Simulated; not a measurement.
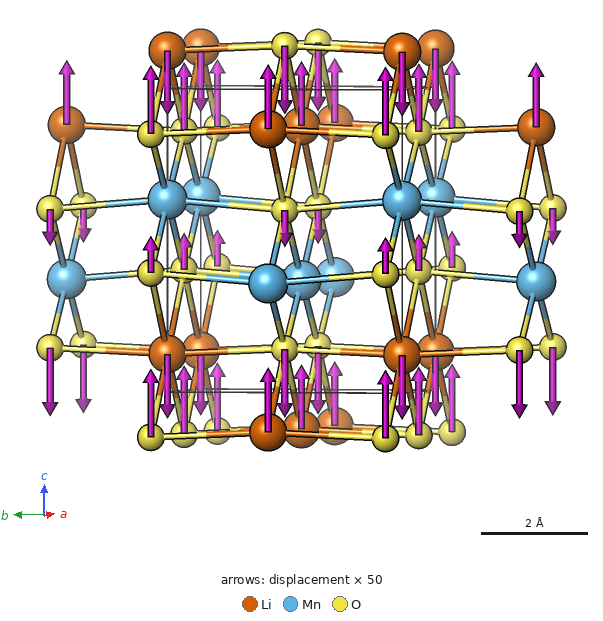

A relaxation of a crystal of LiMnO2 (built on the database type) (coarse preliminary run). The starting structure is drawn; purple arrows show the displacements (the part carried along by the change of the cell is left out), 50 times their true length.

Style: ball-and-stick. Shown: the cell of the calculation, from a free direction.

Case: structure reported for this formula (Pmmn, No. 59).

All numbers below come from DFT PBE, scalar-relativistic, plane waves, PAW. Settings: plane-wave cutoff 420 eV; k-point mesh 6 × 4 × 4; occupations gaussian; smearing width 0.1 eV; collinear spin; cell and atoms relaxed; force threshold 0.04 eV/Å; at most 70 steps.

**What did the optimiser do to the structure, and how much energy did it gain?**

Over 5 accepted moves (7 points after the start) the energy falls by 75.7 meV per cell of the calculation. The largest force component goes from 0.32 to 0.019 eV/Å. Pressure: 4.44 GPa at the start and 0.15 GPa at the end. The SCF was repeated twice at an unchanged geometry on a basis and grid sized afresh for the cell, which shifted the energy by 18.8 meV per cell of the calculation at most. The largest moves relative to the cell, 0.026 Å, are those of O atoms. Largest moves by element: O 0.026 Å, Li 0.025 Å, Mn 0.004 Å. The drawn cell changes as follows: a 2.805 → 2.810 Å (+0.2 %), b 4.572 → 4.799 Å (+5.0 %), c 5.757 → 5.723 Å (−0.6 %); the volume changes by +4.5 %. Near-neighbour distances that change, for instance: Mn–O 2.294 → 2.408 Å, Li–O 2.288 → 2.401 Å, Li–O 2.094 → 2.051 Å, Li–O 2.102 → 2.126 Å. Bond angles that change, for instance: O–Li–O 84.1° → 86.5°, Li–O–Li 84.1° → 86.5°. The space group stays Pmmn (No. 59).

The PBE cell relaxation behind this (8 atoms in its input) took 2.2 min on one thread of Arm Neoverse V1, with a peak memory of 0.46 GiB. Command: `dft run input.yaml --threads 1 --pin off --max-ram 2560MiB --backend cpu --events-out ev --progress --plain --runs-dir out`. The host was shared, so the time is rough. The program was a development build.
